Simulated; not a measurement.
# Single-point calculation, with input and output: Si12C12N2O (part 2 of 2)

The same run, continued: Si12C12N2O (slab, 27 atoms in the cell); DFT PBE+D3(BJ), scalar-relativistic, plane waves, PAW, no spin polarisation; cutoff 420 eV, 3×3×1 k-mesh, Gaussian smearing of 0.05 eV. The structure derives from an entry of the Crystallography Open Database. It belongs to a series of runs on one base structure; here: the whole at its places in the relaxed adsorbed structure.

### Output, continued
```
  k-point 0: bands = ["-25.0839", "-19.7229", "-16.9579", "-15.5527", "-13.9291", "-13.8230", "-13.6178", "-13.2661", "-13.0356", "-12.9824", "-12.9633", "-12.0146", "-10.8937", "-10.7905", "-10.7857", "-10.7549", "-10.3647", "-9.8802", "-9.6774", "-9.1547", "-9.0591", "-9.0101", "-8.2216", "-8.0117", "-7.8650", "-7.7528", "-7.6497", "-7.6150", "-5.4794", "-5.4513", "-5.2675", "-5.1320", "-5.0988", "-4.9686", "-4.9517", "-4.3863", "-4.3272", "-4.2808", "-4.0271", "-3.9750", "-3.9263", "-3.2857", "-3.2695", "-3.0152", "-2.7841", "-2.4118", "-2.4049", "-2.0744", "-1.9243", "-1.9192", "-1.9158", "-1.2999", "-0.7762", "-0.5527", "-0.5216", "-0.4788", "-0.3820", "-0.3817", "-0.1631", "0.4178", "0.8567", "1.0470", "1.1350", "2.2370", "2.3746", "2.4086", "2.6579", "2.9109", "3.5573", "3.6071", "3.8800", "4.1733", "4.5063", "4.8915", "4.9640", "5.0725", "5.1130", "5.3443", "5.6614", "5.6938", "5.7469", "5.8948", "5.9410"]
  k-point 1: bands = ["-25.0834", "-19.7199", "-16.5012", "-15.1960", "-15.1166", "-14.0735", "-13.9820", "-13.8794", "-12.9856", "-12.9628", "-12.8057", "-11.9238", "-11.5277", "-10.7402", "-10.6967", "-10.4147", "-9.4845", "-9.2850", "-8.8158", "-8.7262", "-8.5222", "-8.2380", "-8.0736", "-7.8273", "-7.5240", "-7.0875", "-7.0510", "-6.6044", "-6.4674", "-6.4133", "-5.5848", "-5.5252", "-5.4350", "-5.3492", "-5.2476", "-5.1936", "-4.7150", "-4.6004", "-4.2691", "-4.1087", "-4.0711", "-3.9053", "-3.8261", "-3.6589", "-3.1712", "-3.0998", "-2.9472", "-2.8422", "-2.6105", "-2.1994", "-2.1091", "-1.6035", "-0.9118", "-0.8458", "-0.7335", "-0.4609", "-0.4418", "-0.1747", "0.1723", "0.8045", "1.3588", "1.9382", "2.2195", "2.6144", "2.9766", "3.2730", "3.4128", "3.7816", "3.8820", "4.2685", "4.4383", "4.5620", "4.7832", "5.0298", "5.2658", "5.3979", "5.5394", "5.8321", "5.9279", "6.0033", "6.2604", "6.3328", "6.4111"]
  k-point 2: bands = ["-25.0837", "-19.7184", "-16.5032", "-15.1871", "-15.0867", "-14.1543", "-13.9474", "-13.8666", "-13.0412", "-12.9486", "-12.8037", "-11.8932", "-11.5734", "-10.7054", "-10.6964", "-10.2405", "-9.6687", "-9.2685", "-8.8755", "-8.7312", "-8.6741", "-8.2064", "-7.9412", "-7.7832", "-7.5556", "-7.0973", "-7.0585", "-6.5850", "-6.4709", "-6.3248", "-5.5968", "-5.4889", "-5.4031", "-5.3415", "-5.2222", "-5.1871", "-4.7452", "-4.6558", "-4.2610", "-4.1457", "-4.0325", "-3.8822", "-3.8494", "-3.6465", "-3.1878", "-3.1127", "-2.8970", "-2.8487", "-2.7271", "-2.2032", "-2.0258", "-1.6019", "-0.9356", "-0.8451", "-0.6927", "-0.6113", "-0.4195", "-0.2667", "0.3906", "0.8088", "1.3666", "1.9482", "2.0461", "2.8768", "3.0073", "3.1689", "3.3346", "3.7247", "3.8878", "4.2715", "4.4624", "4.5540", "4.6972", "5.0394", "5.3131", "5.4197", "5.4879", "5.7556", "5.9163", "6.0352", "6.1554", "6.3261", "6.4237"]
  k-point 4: bands = ["-25.0834", "-19.7203", "-16.5012", "-15.2150", "-15.0777", "-14.1211", "-13.9604", "-13.8785", "-13.0148", "-12.9678", "-12.8082", "-11.8392", "-11.5392", "-10.7352", "-10.6983", "-10.4247", "-9.5294", "-9.2475", "-8.8024", "-8.7289", "-8.5960", "-8.2851", "-7.9503", "-7.8332", "-7.6113", "-7.0995", "-7.0529", "-6.5545", "-6.4671", "-6.3906", "-5.5677", "-5.5057", "-5.4494", "-5.3775", "-5.2022", "-5.1384", "-4.7347", "-4.6308", "-4.2704", "-4.1071", "-4.0476", "-3.9457", "-3.8409", "-3.6520", "-3.1555", "-3.1168", "-2.9125", "-2.8790", "-2.6322", "-2.2115", "-2.0972", "-1.6027", "-0.9165", "-0.8453", "-0.7376", "-0.4615", "-0.4446", "-0.1468", "0.1442", "0.7824", "1.3706", "1.8867", "2.3128", "2.7426", "2.9142", "3.2188", "3.3877", "3.8023", "3.8801", "4.3127", "4.4092", "4.5396", "4.8435", "5.0043", "5.2563", "5.4043", "5.5737", "5.7443", "5.8938", "6.0721", "6.2611", "6.3105", "6.4007"]
```

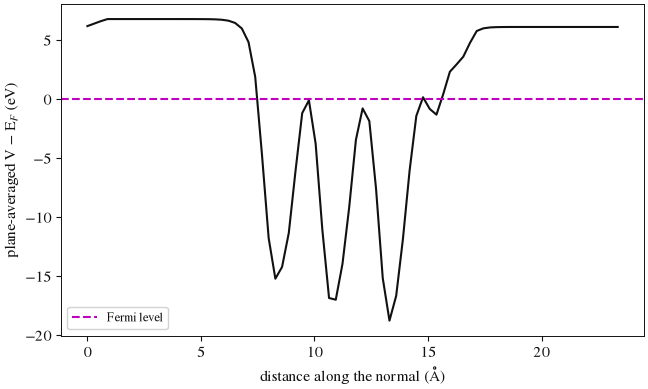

Plane average of the electrostatic potential energy of an electron across the cell, from the Fermi level. The vacuum level lies 6.09 eV above the Fermi level on the upper side and 6.76 eV on the lower.

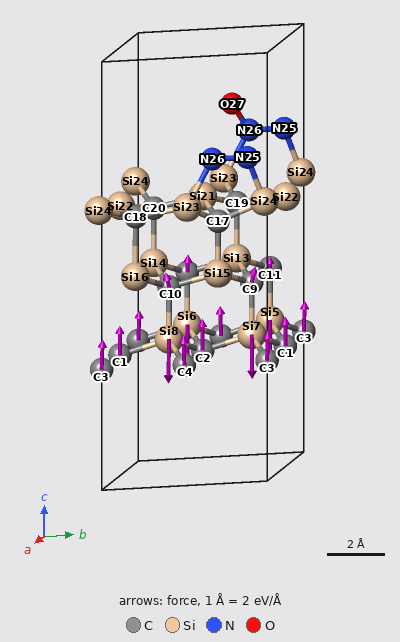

Forces on the atoms as pink arrows (ball-and-stick view of the cell of the calculation, with the vacuum cut short, seen slightly off an axis; atoms are numbered from 1 in the order of the input); the smallest are left out. The largest act on Si5 (3.40 eV/Å); Si6 (3.28 eV/Å); Si7, Si8 (3.18 eV/Å); C2 (2.27 eV/Å), among others. The geometry is not a stationary point of this energy.

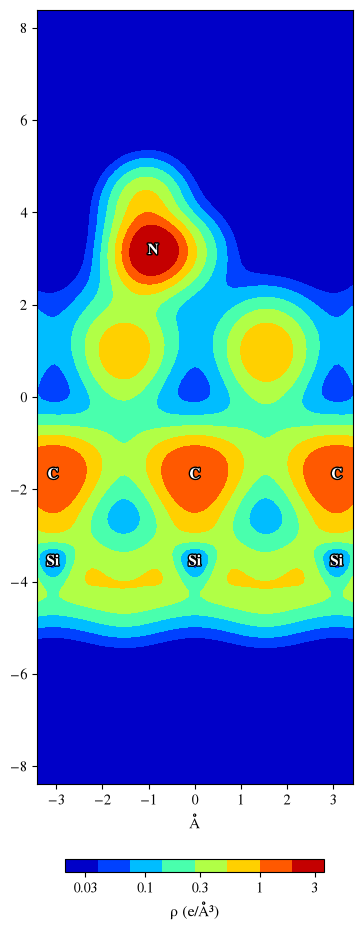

Valence electron density on the (11̄0) plane of the calculation cell, a cut from vacuum to vacuum. The section cuts through Si, C and N sites. Si–C (1.88 Å): the density is about 0.84 e/Å³ at the midpoint. The density dies away to nearly zero in the vacuum. In a PAW calculation such maps are meaningful between the atoms, not at the nuclei.

This output came from the following input.

### Input
```yaml
crystal:
  lattice:
    - [6.1499993378, 0.0, 0.0]
    - [-3.0749996689, 5.3260556598, 0.0]
    - [0.0, 0.0, 23.649135111]
  atoms:
    - { symbol: C, position: [0.5, 0.0, 0.3382787558] }
    - { symbol: C, position: [0.5, 0.5, 0.3382787558] }
    - { symbol: C, position: [0.0, 0.0, 0.3382787558] }
    - { symbol: C, position: [0.0, 0.5, 0.3382787558] }
    - { symbol: Si, position: [0.1666666667, 0.8333333333, 0.3648201779] }
    - { symbol: Si, position: [0.1666666667, 0.3333333333, 0.3648201779] }
    - { symbol: Si, position: [0.6666666667, 0.8333333333, 0.3648201779] }
    - { symbol: Si, position: [0.6666666667, 0.3333333333, 0.3648201779] }
    - { symbol: C, position: [0.6666666667, 0.8333333333, 0.4444444444] }
    - { symbol: C, position: [0.6666666667, 0.3333333333, 0.4444444444] }
    - { symbol: C, position: [0.1666666667, 0.8333333333, 0.4444444444] }
    - { symbol: C, position: [0.1666666667, 0.3333333333, 0.4444444444] }
    - { symbol: Si, position: [0.3343151731, 0.6676582015, 0.4689383122] }
    - { symbol: Si, position: [0.3343344286, 0.1669822683, 0.4688078401] }
    - { symbol: Si, position: [0.8319964879, 0.6660220341, 0.4677889101] }
    - { symbol: Si, position: [0.8343954377, 0.1669892763, 0.469947697] }
    - { symbol: C, position: [0.8304812988, 0.6657676961, 0.5470613691] }
    - { symbol: C, position: [0.8483394281, 0.1724130092, 0.56149035] }
    - { symbol: C, position: [0.3335880269, 0.6688522344, 0.5529145843] }
    - { symbol: C, position: [0.3336791716, 0.1672142849, 0.5517220283] }
    - { symbol: Si, position: [0.5008232874, 0.5004828331, 0.5727249554] }
    - { symbol: Si, position: [0.5070097888, 0.0052372262, 0.5653715706] }
    - { symbol: Si, position: [0.0007676357, 0.5162540688, 0.5775752969] }
    - { symbol: Si, position: [0.0051980028, -0.0160942096, 0.580342382] }
    - { symbol: "N", position: [1.0367556123, 0.8896856812, 0.6498863179] }
    - { symbol: "N", position: [1.0305139623, 0.6753244484, 0.6500828334] }
    - { symbol: O, position: [1.0660680469, 0.5806590875, 0.6929293753] }
basis:
  ecutwfc: 420
kpoints:
  mp_grid: { grid: [3, 3, 1] }
hamiltonian:
  xc: pbe
  dispersion: d3bj
scf:
  occupations: { method: gaussian, width: 0.05 }
output:
  forces: true
  eigenvalues: true
  write_density: true
  volumetric_format: npy
efield:
  axis: 3
  dipole_correction: true
  ramp_width: 0.04
```

Run as:
```bash
dft run input.yaml --threads 2 --pin off --max-ram 6144MiB --backend cpu --events-out ev --progress --plain --runs-dir out
```

### Key numbers

| quantity | value |
| --- | --- |
| outcome | converged |
| electrons treated | 112 |
| free energy | −11970.7491 eV |
| work function, top face | 6.09 eV |
| work function, bottom face | 6.76 eV |
| Fermi energy | −0.462 eV |
| gap on the k-point mesh | none (metallic) |
| work function (upper face) | 6.09 eV |
| largest force (length of the vector) | 3.398 eV/Å |
| hardware | 2 threads of Arm Neoverse V1, 24 GiB of memory available, shared host |
| wall time | 30 s (CPU time 59 s) |
| peak memory | 1.1 GiB |
